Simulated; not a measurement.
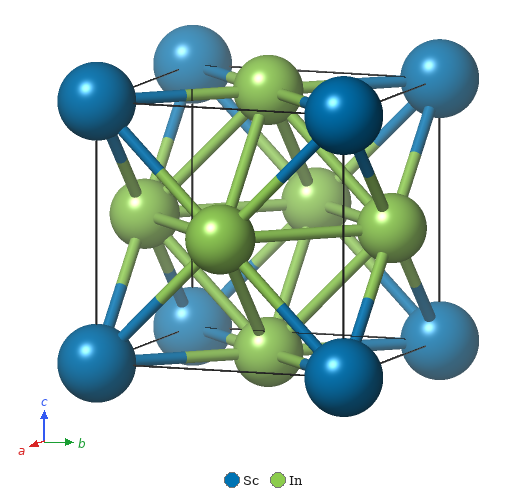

Ball-and-stick representation of a periodic structure, projected slightly off an axis. The frame is the conventional unit cell; atoms at its boundary are shown with their periodic copies. Cell: a = 4.45 Å, b = 4.45 Å, c = 4.45 Å, α = 90.00°, β = 90.00°, γ = 90.00°.

Starting structure: a structure as deposited in the Crystallography Open Database. Earlier steps of the study, as a rule a relaxation of our own, may have changed the cell and positions, so they can lie some per cent off the listed ones. It was run through an electronic-structure code as a DFT input.

### Caption:

The material is ScIn3. Its lattice is primitive cubic, its space group Pm-3m (No. 221). Among the common structure types it is Cu₃Au (L1₂) type. With Z = 1, the cell contains 1 Sc, 3 In. The Sc atoms are each bonded to twelve In in a cuboctahedral arrangement at about 3.1 Å. Each In atom has eight In and four Sc in a cuboctahedral arrangement (about 3.1 Å to In, 3.1 Å to Sc) around it. The bonds build a three-dimensional framework.

Computational set-up: DFT PBEsol, scalar-relativistic, plane waves, PAW, E_cut = 420 eV, 10×10×10 k-mesh, Gaussian smearing of 0.1 eV, no spin polarisation.

### What does the calculation say: metal or gapped?

No gap: in this calculation bands cross the Fermi level.

### Give the Bader charge of each element.

Sc +1.25 e; In -0.42 e.

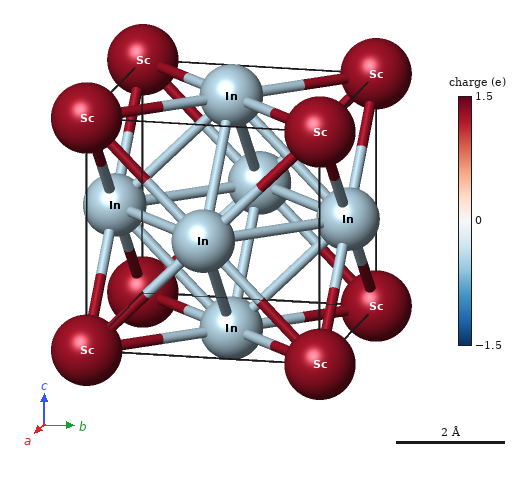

The atoms coloured by those charges. The run's cell of 4 atoms is drawn.

### Is this an equilibrium geometry for the method given?

Yes. All forces vanish to within 0.01 eV/Å. The pressure is 0.0 GPa, close to zero.

Timing: a run of the PBEsol single point behind this (4 atoms in its input) took 43 s (wall time) on one thread of Arm Neoverse V1, with a peak memory of 0.48 GiB. The command was `dft run input.yaml --threads 1 --pin off --max-ram 2560MiB --backend cpu --events-out ev --progress --plain --runs-dir out`. The host was shared, so the time is rough. The program was a development build.
